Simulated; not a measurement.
The calculation's input:

```
crystal:
  lattice:
    - [0.0, 3.068604316, 3.068604316]
    - [3.068604316, 0.0, 3.068604316]
    - [3.068604316, 3.068604316, 0.0]
  atoms:
    - { symbol: Ga, position: [0.0, 0.0, 0.0] }
    - { symbol: Sb, position: [0.75, 0.75, 0.75] }
basis:
  ecutwfc: 420
kpoints:
  mp_grid: { grid: [12, 12, 12] }
hamiltonian:
  xc: pbe
scf:
  occupations: { method: gaussian, width: 0.1 }
output:
  forces: true
  stress: true
  eigenvalues: true
  write_density: true
  write_potential: true
  elf: true
  volumetric_format: npy
relax:
  adjacent_minimum: "off"
  f_tol: 0.005
  max_steps: 80
  cell: { stress_tol: 0.05 }
```

Command:

```sh
dft run input.yaml --threads 1 --pin off --max-ram 2560MiB --backend cpu --events-out ev --progress --plain --runs-dir out
```

Below, planes, directions and counts refer to the conventional cell (a = 6.22 Å, b = 6.22 Å, c = 6.22 Å, α = 90.00°, β = 90.00°, γ = 90.00°).

The fields are those of the run's last geometry, not of the input's.

Space group F-43m; a structure from a database of computed crystals, not necessarily the ambient phase.

Computed with DFT PBE, scalar-relativistic, plane waves, PAW.

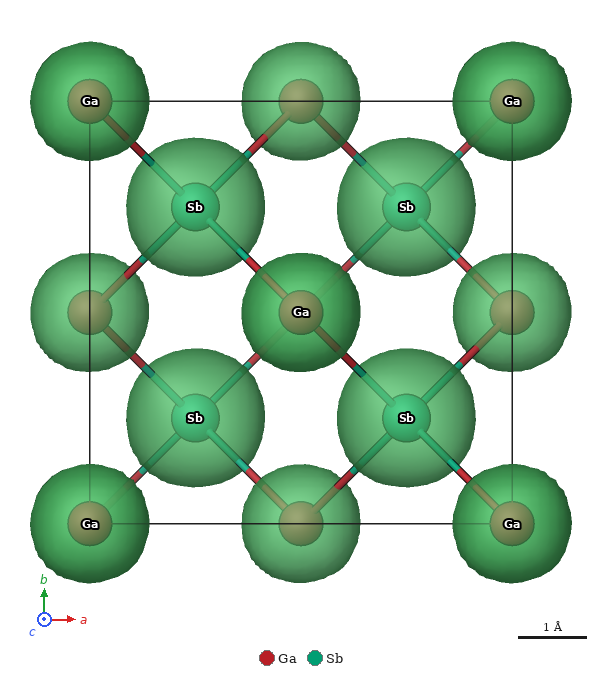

GaSb. Isosurface of the valence pseudo-density at 0.5 e/Å³ (green), seen along the c axis. Sticks mark near contacts.

Core electrons are frozen (PAW), and the valence fields are smoothed inside the atomic spheres.

Q: How is the density connected at this value?

A: At this value the density breaks into separate islands; it holds about 75 % of the electrons treated as valence (semicore included). It bridges none of the near contacts. It is pinched off along the sampled Ga–Sb (2.69 Å) contacts. On the grid the lowest density along these lines, outside the cores, is 0.38 e/Å³ (Ga–Sb, 2.69 Å).

Q: Does the calculation make it a metal, or give it a gap?

A: It has no gap at the Fermi level at this level of theory.

A run of the PBE cell relaxation behind this (2 atoms in its input) took 43 s (wall time) on one thread of Intel Xeon Platinum 8375C (Ice Lake), with a peak memory of 0.48 GiB. The host was shared with other jobs. The program was a development build.
